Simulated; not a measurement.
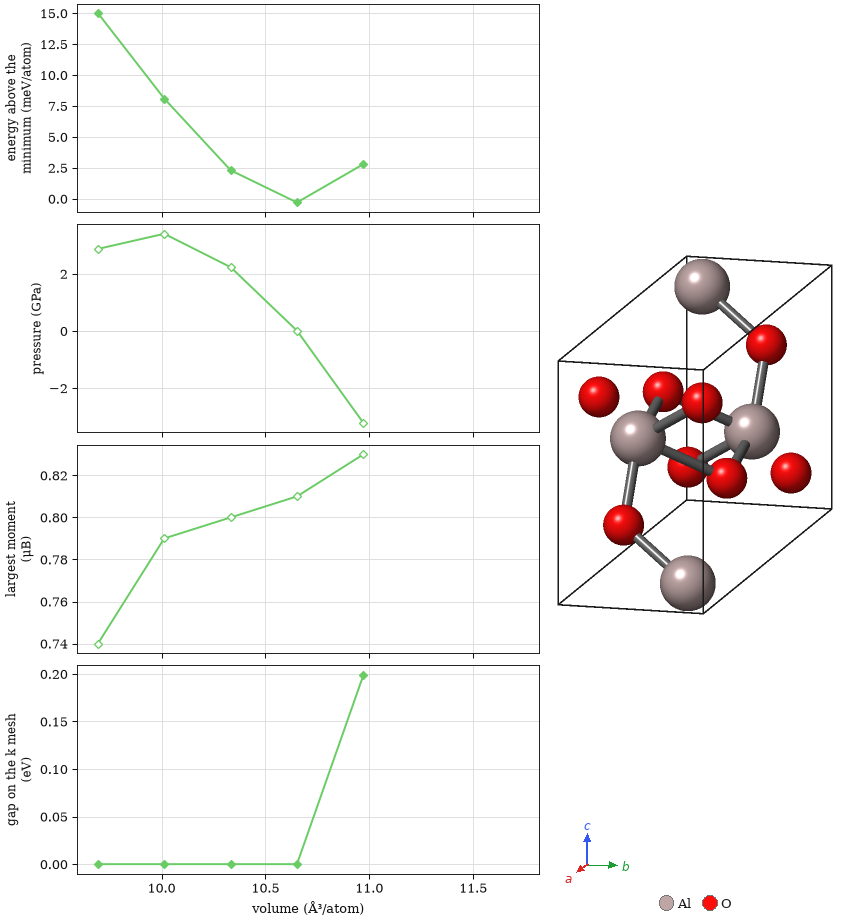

The picture above shows the energy above the minimum, pressure, largest moment and gap on the k mesh against volume for AlO₂, space group Pnma (No. 62). The conventional cell is drawn beside the plot.

Cell as given: a = 9.260 Å, b = 2.883 Å, c = 4.789 Å, α = 90.00°, β = 90.00°, γ = 90.00°; 12 atoms.

How it was computed, with an electronic-structure code: third-order Birch-Murnaghan fit to density functional energies at scaled volumes of the given relaxed cell, shape and atoms relaxed at each volume (as far as symmetry leaves them free); energies count from the fitted minimum; plane waves with PAW datasets, Γ-centred k mesh. Level: PBEsol, collinear spin. The state reached is ferromagnetic.

```json
{"setting": "wave cutoff", "value": "420 eV"}
{"setting": "k mesh", "value": "4×12×8"}
{"setting": "occupations", "value": "Gaussian"}
{"setting": "smearing width", "value": "0.1 eV"}
```

The points at volume 11.292 Å³/atom and 11.718 Å³/atom are left out of the plot. What values does the calculation give there?

```tsv
volume (Å³/atom)	energy above the minimum (meV/atom)	pressure (GPa)	largest moment (μB)	gap on the k mesh (eV)
11.292	12.5	-6.46	0.84	0.373
11.718	34.9	-10.28	0.85	0.467
```

Limits of the calculation: a crossing between the sampled k points may be missed; the gap is small or closes, and spin-orbit coupling could change it; pressure derivative unusual.

Wall-clock times with 12 atoms in the input, where recorded: PBEsol fixed-volume relaxation (6 runs), 2 to 3.3 min each on 2 threads of Intel Xeon 6975P-C (Granite Rapids); PBEsol cell relaxation, 6.1 min on 2 threads of Arm Neoverse V1. Each time covers all that its run computed. The hosts were shared, so the times are rough. The program was a development build.
